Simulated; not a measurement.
# KNi2S2 (I4/mmm): a series of runs

Runs on KNi2S2. Level: PBEsol. Tasks: relaxation of cell and atoms.

Everything below comes from runs of the program. Logs are shortened: lines on timing, memory, paths and dates and some standing lists are left out, and cuts for length are marked.

**1. Starting point**

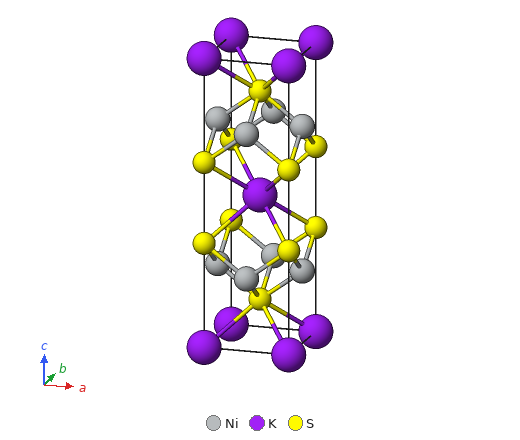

The structure, seen slightly off an axis (nickel light grey, potassium purple, sulfur yellow).

**2. Relaxation of cell and atoms, PBEsol, collinear spin, ferromagnetic start, target pressure 5 GPa, at which the enthalpy is minimised**

The input, input.yaml:

```yaml
crystal:
  lattice:
    - [-1.8955, 1.8955, 6.4145]
    - [1.8955, -1.8955, 6.4145]
    - [1.8955, 1.8955, -6.4145]
  atoms:
    - { symbol: Ni, position: [0.25, 0.75, 0.5], spin: 1.0 }
    - { symbol: Ni, position: [0.75, 0.25, 0.5], spin: 1.0 }
    - { symbol: K, position: [0.0, 0.0, 0.0] }
    - { symbol: S, position: [0.64, 0.64, 0.0] }
    - { symbol: S, position: [0.36, 0.36, 0.0] }
hamiltonian:
  xc: pbesol
  pseudopotentials: { kind: paw }
magnetization:
  spin_polarized: true
kpoints:
  mp_grid: { grid: [10, 10, 10] }
scf:
  occupations: { method: fermi_dirac, width: 0.05 }
output:
  forces: true
  stress: true
  eigenvalues: true
relax:
  f_tol: 0.01
  max_steps: 40
  cell: { stress_tol: 0.05, p_target: 5.0 }
```

Potentials or basis: built-in PAW.

On the command line:

```sh
> dft run input.yaml --threads 2 --pin off --max-ram 5632MiB --backend cpu --events-out ev --progress --plain --runs-dir out
```

The program printed:

```text
Warning: RAYON_NUM_THREADS=2 ignored (pool sized by the plan → 2); use --threads N
basis.fft_grid_basis auto: the FFT boxes are laid along the combinations [[1, 0, 1], [0, 1, 1], [0, 0, 1]] of the cell's own vectors, 3.791, 3.791 and 6.952 Å long. The dense box has 27×27×48 points. Along the cell's own vectors, as sized, it would have 48×48×48, 3.16 times as many. Of the 16 symmetry operations that the crystal satisfies within crystal.symmetry.tolerance (time reversal apart; of a slab, those that keep its plane) the dense box along the cell's own vectors carries 16, and the one as laid loses 12 of those. basis.fft_grid_basis: typed keeps the cell's own vectors: state it where this run's energies or levels are differenced outside the engine with another run's, or held beside a run that keeps those vectors.
Engine: dft, aarch64-unknown-linux-gnu
Pseudopotentials: kind: paw
Pseudopotential: Ni, paw, valence charge 18, recommended cutoff 420 eV (normal), Ni.paw
Pseudopotential: K, paw, valence charge 9, recommended cutoff 420 eV (normal), K.paw
Pseudopotential: S, paw, valence charge 6, recommended cutoff 420 eV (normal), S.paw
Functional definition: PBEsol
  exchange = pbesol_x
  correlation = pbesol_c
Crystal: 5 atoms, lattice volume = 92.187 Å³
Basis set: ecut = 420 eV, 1817 PW (Γ), FFT grids on a1+a3, a2+a3, a3, exchange–correlation on 54×54×96 points (8 copies of the dense FFT grid, shifted against one another)
Bands: 36, of which v1, the nominal top of the filled ones, is band 29 counted from 1 (28 counted from 0)
Symmetry: 16 space group operations
Space group: I4/mmm (ITA 139), of the structure as read, at distance tolerance 4.5e-5 Å
Magnetic group: BNS 139.531 (UNI 1191), of the structure as read, at distance tolerance 4.5e-5 Å
k-points: 102 of 1000
Non-local potential: Ni, projectors of the file, l = 0: 3, l = 1: 2, l = 2: 3, l = 3: 1
Non-local potential: K, projectors of the file, l = 0: 3, l = 1: 2, l = 2: 2
Non-local potential: S, projectors of the file, l = 0: 2, l = 1: 2, l = 2: 2
PAW form: soft (Blöchl's): semilocal exchange-correlation on the pseudo side does not see the compensation charge
PAW frozen core: Ni, regenerated for the run's functional, and the local potential with it (the file was generated under x = pbe(κ = 0.804, μ = 0.2195149727645171), c = pbe(β = 0.06672455060314922))
PAW frozen core: K, regenerated for the run's functional, and the local potential with it (the file was generated under x = pbe(κ = 0.804, μ = 0.2195149727645171), c = pbe(β = 0.06672455060314922))
PAW frozen core: S, regenerated for the run's functional, and the local potential with it (the file was generated under x = pbe(κ = 0.804, μ = 0.2195149727645171), c = pbe(β = 0.06672455060314922))
PAW one-centre angular grid: Ni, 590 points (default); XC on 64 Gauss nodes
PAW one-centre angular grid: K, 110 points (default); XC on 64 Gauss nodes
PAW one-centre angular grid: S, 110 points (default); XC on 64 Gauss nodes
Initial density: superposition of atomic densities (chi_scale 0.1, normalization cell, long waves kept (reshape's long-wave potential 0.06 eV rms))
Starting moments: Σ|m| = 2 μB on 2 of 5 sites
Initial wavefunctions: pseudopotential atomic-orbital guess
Functional: x = pbesol(κ = 0.804, μ = 0.12345679012345678), c = pbesol(β = 0.046)
SCF iter   1: F=—  HF=-14896.224460 eV  |F-HF|=—  |Δ(HF+E_count)|=         —  Δρ=2.96e-2 (↑2.96e-2 ↓2.14e-2)  dr2=1.94e0  dr2_m=1.72e-1  M=2.436 μB ∫|m|=2.461 μB  β_m=0.30  ethr=3.10e-3  ⟨swp⟩=7.8  Hψ=31613  notcnv=0
Mixer restart at iter 1: flushing history
preconditioner: auto → Kerker (q_TF=auto, 2.518 Å⁻¹)  [metal: Δε(μ)=0.003 eV  Ē_g=9.229 eV  σ=0.050 eV  W_gap=0.01  n_scr=24 (ndim 8)  ℏωp=24.2 eV  f_vac=0.000  D(μ)=3.80/eV (n_scr^D=32)]
spin=Collinear: Kerker preconditioning applied to the charge; magnetization (m = ρ↑ − ρ↓) channel mixes plain (no charge-response kernel on spin).
SCF iter   2: F=—  HF=-14897.262010 eV  |F-HF|=—  |Δ(HF+E_count)|=    1.04e0  Δρ=2.00e-2 (↑2.00e-2 ↓1.58e-2)  dr2=1.08e0  dr2_m=8.35e-2  M=2.462 μB ∫|m|=2.495 μB  β_m=0.65  ethr=3.10e-3  ⟨swp⟩=2.0  Hψ=9938  notcnv=0  defer=314
SCF iter   3: F=—  HF=-14898.682857 eV  |F-HF|=—  |Δ(HF+E_count)|=    1.42e0  Δρ=1.53e-2 (↑7.33e-3 ↓1.53e-2)  dr2=4.17e-1  dr2_m=1.65e-2  M=2.468 μB ∫|m|=2.533 μB  β_m=0.66  ethr=1.89e-3  ⟨swp⟩=3.0  Hψ=13161  notcnv=0  defer=314
SCF iter   4: F=—  HF=-14898.682311 eV  |F-HF|=—  |Δ(HF+E_count)|=   5.45e-4  Δρ=5.95e-3 (↑5.95e-3 ↓3.45e-3)  dr2=3.76e-2  dr2_m=4.73e-3  M=2.486 μB ∫|m|=2.564 μB  β_m=0.77  ethr=7.32e-4  ⟨swp⟩=2.2  Hψ=12230  notcnv=0  defer=319
SCF iter   5: F=—  HF=-14898.671755 eV  |F-HF|=—  |Δ(HF+E_count)|=         —  Δρ=3.18e-3 (↑3.18e-3 ↓1.23e-3)  dr2=9.16e-3  dr2_m=2.03e-3  M=2.424 μB ∫|m|=2.505 μB  β_m=0.77  ethr=6.60e-5  ⟨swp⟩=2.2  Hψ=11476  notcnv=0  defer=319
Mixer restart at iter 5: flushing history
SCF iter   6: F=—  HF=-14898.673194 eV  |F-HF|=—  |Δ(HF+E_count)|=   1.44e-3  Δρ=2.63e-3 (↑9.24e-4 ↓2.63e-3)  dr2=8.59e-3  dr2_m=7.74e-4  M=2.410 μB ∫|m|=2.489 μB  β_m=0.74  ethr=1.61e-5  ⟨swp⟩=2.0  Hψ=13952  notcnv=0  defer=319
SCF iter   7: F=—  HF=-14898.672252 eV  |F-HF|=—  |Δ(HF+E_count)|=   9.42e-4  Δρ=2.34e-3 (↑1.38e-3 ↓2.34e-3)  dr2=8.72e-3  dr2_m=2.41e-4  M=2.435 μB ∫|m|=2.516 μB  β_m=0.60  ethr=1.51e-5  ⟨swp⟩=2.0  Hψ=13960  notcnv=0  defer=319
SCF iter   8: F=—  HF=-14898.671076 eV  |F-HF|=—  |Δ(HF+E_count)|=   1.18e-3  Δρ=7.87e-4 (↑2.76e-4 ↓7.87e-4)  dr2=1.26e-3  dr2_m=1.01e-4  M=2.430 μB ∫|m|=2.510 μB  β_m=0.80  ethr=1.51e-5  ⟨swp⟩=2.0  Hψ=10105  notcnv=0  defer=319
[... 130 lines left out ...]
relax step   7: F+E_penalty+E_count = -14898.99854834 eV  Δ(F+E_penalty+E_count) = +2.200e-3 eV  max|allowed force component| = 7.283e-3 eV/Å  Δτ_max = 0.0000 Å  P = +5.032 GPa  Ω = 79.164 Å³  stress off target by 3.46e-2 GPa  SCF on the basis re-selected at this cell (its energy is not comparable with the rows above)  (11 SCF iters)
basis re-selected at this cell: Δ(F+E_penalty+E_count) = +2.200e-3 eV, ΔP = +0.012 GPa vs the last step (what re-selecting the basis moved, of the pressure what is left beyond the Pulay correction that the steps carried, after the strain that the cell walked since its last selection, with what the two solves' SCF thresholds leave and, on support functions, any second-order correction that the steps lacked; it is no measure of the basis error at this ecutwfc). The dense FFT grid was sized anew with the basis: this SCF ran on 25×25×45 points, the steps before it on 27×27×48, so part of this shift can come from that change (see relax.cell in the input reference). This SCF's stress stands 3.46e-2 GPa from its target on what of the cell is left free (relax.cell.stress_tol is 5.00e-2 GPa) and its largest allowed force component is 7.28e-3 eV/Å (relax.f_tol is 1.00e-2 eV/Å): within both
SCF converged after 11 iterations
Magnetization: 0.0000 μB (28.5000 up, 28.5000 down)
Absolute magnetization: 0.0000 μB (∫|ρ↑−ρ↓|, with the PAW one-centre terms)
Spin contamination: 0.0000 ħ² per cell (⟨S²⟩ above its minimum at these occupations)
Per-site moments (μB) at R_I (Å): [(2.4621111677880657e-7, 0.9092842854801766), (2.4621111645553856e-7, 0.9092842854801766), (5.650984096552595e-9, 1.284064069327707), (4.505394276944668e-8, 0.9092842854801766), (4.5053942833622334e-8, 0.9092842854801769)]
Free energy (F): -14898.998548 eV
Harris-Foulkes:  -14898.998548 eV  (|F-HF|=1.09e-11)
Internal energy: -14898.956101 eV  (E = F + TS)
E sigma→0 (E₀):  -14898.977325 eV
Entropy (-TS):   -0.042448 eV (-8.490 meV/atom)
Fermi energy:    11.157847 eV
--- Per-component energies (eV) ---
  E_band       = -832.026549
  E_kinetic    = 1044.122331
  E_local      = -11737.156931  (includes V_loc(G=0)·N_el)
  E_nonlocal   = 1352.417435
  E_hartree    = 5084.113352
  E_xc         = -498.239499
  E_vxc        = -561.983722  (∫ρ·V_xc dr)
  E_paw        = -5126.502306  (= ΣΔE_a)
  E_vpaw       = -1097.653204  (= ΣTr[D̂ρ^β])
  E_aug_tail   = 0.000895  (compensation charges beyond the density's cutoff)
  E_ewald      = -5018.337740
  E_core_change = 0.626361  (= ΣΔE_core)
  E_smearing   = -0.042448  (= −TS)
  E_closure    = 0.000000  (closes the sum)
  Σ components = -14898.998548   (vs F -14898.998548, Δ=0.00e0)
--- Forces (eV/Å), atoms counted from 1 ---
  atom   1  Ni     0.00000000     0.00000000     0.00000000
  atom   2  Ni     0.00000000    -0.00000000     0.00000000
  atom   3  K      0.00000000     0.00000000     0.00000000
  atom   4  S      0.00000000    -0.00000000     0.00728304
  atom   5  S      0.00000000     0.00000000    -0.00728304
  max |Σ_I F_I| component: 7.37e-18 eV/Å
--- Stress (GPa, compression-positive) ---
        5.030665       0.000000       0.000000
        0.000000       5.030665       0.000000
       -0.000000      -0.000000       5.034570
  P = ⅓ Tr σ = 5.0320 GPa (50.320 kbar)
--- Band table (eV; the first three rows and the last of 204) ---
  k-point 0 ↑: bands = ["-91.9798", "-91.9667", "-52.5883", "-52.5734", "-52.5613", "-52.5613", "-52.4917", "-52.4917", "-18.9020", "-4.0266", "-3.3239", "-2.3859", "-2.3859", "-1.7980", "4.5115", "5.9975", "6.0644", "6.0644", "6.6114", "6.6114", "7.6385", "9.2167", "9.2876", "9.8075", "9.9952", "9.9952", "10.5580", "12.0363", "12.0363", "12.1142", "13.6720", "14.1331", "15.3082", "15.6459", "17.1509", "18.0809"]
  k-point 1 ↑: bands = ["-91.9792", "-91.9673", "-52.5876", "-52.5741", "-52.5621", "-52.5540", "-52.4992", "-52.4910", "-18.8950", "-3.9639", "-3.2466", "-2.4225", "-2.3640", "-1.8734", "4.6594", "5.8441", "6.0561", "6.1001", "6.3054", "6.6399", "7.7341", "9.1810", "9.2723", "9.6903", "9.7574", "9.7889", "10.6487", "11.6514", "11.6994", "12.0382", "14.3354", "14.7982", "15.7093", "16.1823", "17.2073", "17.9613"]
  k-point 2 ↑: bands = ["-91.9775", "-91.9690", "-52.5857", "-52.5759", "-52.5643", "-52.5350", "-52.5188", "-52.4894", "-18.8768", "-3.7849", "-3.0366", "-2.5172", "-2.3029", "-2.0631", "4.7813", "5.5942", "5.6329", "6.1922", "6.1956", "6.7296", "7.9450", "9.0722", "9.1533", "9.2763", "9.4414", "9.4783", "10.7203", "11.0256", "11.3189", "11.6842", "15.2930", "16.1258", "16.7456", "16.8498", "17.2302", "17.3381"]
  k-point 101 ↓: bands = ["-91.9798", "-91.9667", "-52.5883", "-52.5734", "-52.5613", "-52.5613", "-52.4917", "-52.4917", "-18.9016", "-4.2486", "-2.8285", "-2.3855", "-2.3855", "-2.1230", "5.1303", "5.5519", "6.0244", "6.0244", "6.6379", "6.6379", "7.6399", "9.1509", "9.8097", "9.9090", "10.0382", "10.0382", "10.3206", "10.5580", "12.1234", "12.1234", "14.2230", "14.3515", "15.4151", "16.5324", "17.3518", "17.7332"]
--- Relaxed structure (6 steps of the walk, 6 accepted, 1 SCFs on fresh bases) ---
  F+E_penalty+E_count = -14898.99854834 eV   max|allowed force component| = 7.283e-3 eV/Å   (the final SCF, on the basis selected at the relaxed cell)
  cell:  # Å, volume = 79.1643 Å³
    - [-1.8389493904331191, 1.8389493904331191, 5.8523411173082405]
    - [1.8389493904331191, -1.8389493904331191, 5.8523411173082405]
    - [1.8389493904331191, 1.8389493904331191, -5.8523411173082405]
  atoms:
    - { symbol: Ni, position: [0.2500000000000001, 0.75, 0.5] }
    - { symbol: Ni, position: [0.75, 0.2500000000000001, 0.5] }
    - { symbol: K, position: [-2.8395972402769464e-19, -2.8395972402769517e-19, -4.273776221882782e-34] }
    - { symbol: S, position: [0.6461570286338898, 0.6461570286338898, -9.174606775739838e-34] }
    - { symbol: S, position: [0.35384297136611037, 0.35384297136611037, -8.344807685192893e-34] }
```

It took 3.6 min on 2 threads of Arm Neoverse V1, shared host; peak memory 0.73 GiB.

What came out:

```
Free energy                                            : -14898.9985 eV
Relaxed volume                                         : 15.83 Å³/atom
Relaxed cell                                           : a = 6.404 Å, b = 6.404 Å, c = 6.404 Å, α = 146.63°, β = 146.63°, γ = 47.92°
Space group after relaxing (to 0.05 Å)                 : I4/mmm (No. 139)
Energy change on relaxing (the enthalpy is what falls) : -65.5 meV/atom
Ionic steps                                            : 7
Pressure after relaxing                                : 5.0 GPa
Largest force after relaxing                           : 0.007 eV/Å
Band gap on the k mesh                                 : none (metal or under the smearing width)
Net moment                                             : 0.00 μB per cell
Absolute moment                                        : 0.00 μB per cell
```

Forces on the atoms (eV/Å):
```
Ni   0.000  0.000  0.000
Ni   0.000  0.000  0.000
K    0.000  0.000  0.000
S    0.000  0.000  0.007
S    0.000  0.000 -0.007
```

The path:
| step | energy change (eV) | largest force (eV/Å) | volume (Å³) |
| --- | --- | --- | --- |
| 1 | 0.0000 | 1.5630 | 92.19 |
| 2 | -0.2193 | 1.1883 | 83.11 |
| 3 | -0.2494 | 0.3191 | 78.76 |
| 4 | -0.3219 | 0.1886 | 79.60 |
| 5 | -0.3353 | 0.0414 | 79.36 |
| 6 | -0.3298 | 0.0076 | 79.16 |
| 7 | -0.3276 | 0.0073 | 79.16 |

Final structure:
```
Ni K S
1.0
    -1.83895    1.83895    5.85234
     1.83895   -1.83895    5.85234
     1.83895    1.83895   -5.85234
Ni K S
2 1 2
Direct
  0.25000 0.75000 0.50000
  0.75000 0.25000 0.50000
  0.00000 0.00000 0.00000
  0.64616 0.64616 0.00000
  0.35384 0.35384 0.00000
```

Caveat: the plane-wave basis is chosen anew once the cell has moved, so the energies of steps on either side of that aren't comparable; the PAW data sets come from PBE, with cores solved anew for the run's functional, which leaves a small shift of forces and pressure; the starting moments weren't kept.

**3. Relaxation of cell and atoms, PBEsol, collinear spin, ferromagnetic start, target pressure 10 GPa, at which the enthalpy is minimised**

Edit input.yaml of step 2 so:

```diff
@@ -27,2 +27,2 @@
   max_steps: 40
-  cell: { stress_tol: 0.05, p_target: 5.0 }
+  cell: { stress_tol: 0.05, p_target: 10.0 }
```

Potentials or basis: built-in PAW.

On the command line:

```sh
> dft run input.yaml --threads 2 --pin off --max-ram 5632MiB --backend cpu --events-out ev --progress --plain --runs-dir out
```

The program printed:

```text
Warning: RAYON_NUM_THREADS=2 ignored (pool sized by the plan → 2); use --threads N
basis.fft_grid_basis auto: the FFT boxes are laid along the combinations [[1, 0, 1], [0, 1, 1], [0, 0, 1]] of the cell's own vectors, 3.791, 3.791 and 6.952 Å long. The dense box has 27×27×48 points. Along the cell's own vectors, as sized, it would have 48×48×48, 3.16 times as many. Of the 16 symmetry operations that the crystal satisfies within crystal.symmetry.tolerance (time reversal apart; of a slab, those that keep its plane) the dense box along the cell's own vectors carries 16, and the one as laid loses 12 of those. basis.fft_grid_basis: typed keeps the cell's own vectors: state it where this run's energies or levels are differenced outside the engine with another run's, or held beside a run that keeps those vectors.
[... 8 set-up lines as earlier in the session ...]
Crystal: 5 atoms, lattice volume = 92.187 Å³
[... 213 lines left out ...]
  k-point 101 ↓: bands = ["-91.2107", "-91.1954", "-51.8239", "-51.8068", "-51.7969", "-51.7969", "-51.7181", "-51.7181", "-17.9417", "-3.6139", "-2.1759", "-1.4396", "-1.4396", "-1.1271", "5.7184", "6.3574", "6.7046", "6.7046", "7.3945", "7.3945", "8.3268", "9.8703", "10.6099", "10.7827", "10.8365", "10.8365", "10.9699", "11.3876", "13.0183", "13.0183", "14.9489", "15.3266", "16.5969", "17.3795", "18.5004", "18.5004"]
--- Relaxed structure (7 steps of the walk, 7 accepted, 1 SCFs on fresh bases) ---
  F+E_penalty+E_count = -14898.79987165 eV   max|allowed force component| = 6.665e-3 eV/Å   (the final SCF, on the basis selected at the relaxed cell)
  cell:  # Å, volume = 74.8508 Å³
    - [-1.819127900926275, 1.819127900926275, 5.654708866004755]
    - [1.819127900926275, -1.819127900926275, 5.654708866004755]
    - [1.819127900926275, 1.819127900926275, -5.654708866004755]
  atoms:
    - { symbol: Ni, position: [0.25000000000000006, 0.75, 0.5] }
    - { symbol: Ni, position: [0.75, 0.25000000000000006, 0.5] }
    - { symbol: K, position: [5.9496323129612175e-19, 5.949632312961218e-19, -5.318406516830358e-35] }
    - { symbol: S, position: [0.6426530110503506, 0.6426530110503506, 9.353298757271512e-34] }
    - { symbol: S, position: [0.35734698894964945, 0.35734698894964945, 7.261488250377916e-34] }
```

Wall time 3.9 min (2 threads of Arm Neoverse V1, shared host); peak memory 0.73 GiB.

Results:

```yaml
Free_energy: -14898.7999 eV
Relaxed_volume: 14.97 Å³/atom
Relaxed_cell: a = 6.212 Å, b = 6.212 Å, c = 6.212 Å, α = 145.95°, β = 145.95°, γ = 48.93°
Space_group_after_relaxing_to_0.05_Å: I4/mmm (No. 139)
Energy_change_on_relaxing_the_enthalpy_is_what_falls: -25.8 meV/atom
Ionic_steps: 8
Pressure_after_relaxing: 10.0 GPa
Largest_force_after_relaxing: 0.007 eV/Å
Band_gap_on_the_k_mesh: none (metal or under the smearing width)
Net_moment: 0.00 μB per cell
Absolute_moment: 0.00 μB per cell
```

Forces on the atoms (eV/Å):
```
Ni   0.000  0.000  0.000
Ni   0.000  0.000  0.000
K    0.000  0.000  0.000
S    0.000  0.000 -0.007
S    0.000  0.000  0.007
```

The path:
| step | energy change (eV) | largest force (eV/Å) | volume (Å³) |
| --- | --- | --- | --- |
| 1 | 0.0000 | 1.5630 | 92.19 |
| 2 | -0.1383 | 1.3156 | 79.96 |
| 3 | 0.0590 | 0.3678 | 73.33 |
| 4 | -0.1258 | 0.2316 | 75.18 |
| 5 | -0.1432 | 0.0539 | 75.06 |
| 6 | -0.1235 | 0.0197 | 74.72 |
| 7 | -0.1319 | 0.0063 | 74.85 |
| 8 | -0.1289 | 0.0067 | 74.85 |

Final structure:
```
Ni K S
1.0
    -1.81913    1.81913    5.65471
     1.81913   -1.81913    5.65471
     1.81913    1.81913   -5.65471
Ni K S
2 1 2
Direct
  0.25000 0.75000 0.50000
  0.75000 0.25000 0.50000
  0.00000 0.00000 0.00000
  0.64265 0.64265 0.00000
  0.35735 0.35735 0.00000
```

Caveat: the volume moved by over 15 % within the run, which can make the end points rough; the plane-wave basis is chosen anew once the cell has moved, so the energies of steps on either side of that aren't comparable; the PAW data sets come from PBE, with cores solved anew for the run's functional, which leaves a small shift of forces and pressure; the starting moments weren't kept.

[end of part 1 of 2]
